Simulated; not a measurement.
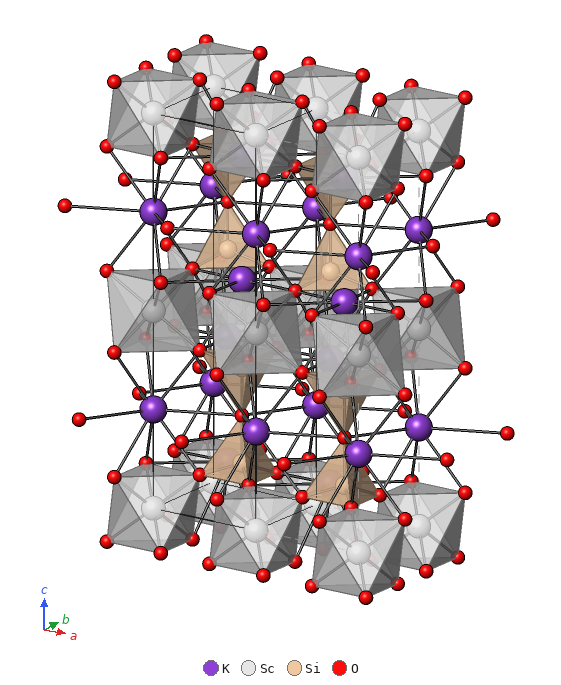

Crystal structure, polyhedral style, seen slightly off an axis. The solid frame is a single conventional unit cell within a 2×1×1 block. Some atoms of the next cells are drawn as well.

The composition is K₃ScSi₂O₇.

What does the coordination shell of Sc look like?

Answer. Six O in an octahedral arrangement.

What is the coordination of Si?

Answer. Four O in a tetrahedral arrangement.

How do the bonded atoms link up through the crystal?

Answer. The bonds build a three-dimensional framework.

The initial geometry was a structure listed in the Materials Project. Earlier steps of the study may have refined or changed the cell and positions. An electronic-structure calculation with the program was run on it.

The run behind this (26 atoms in its input) took 29 s on one thread of Intel Xeon Platinum 8488C (Sapphire Rapids). The host was shared with other jobs. The program was a development build.
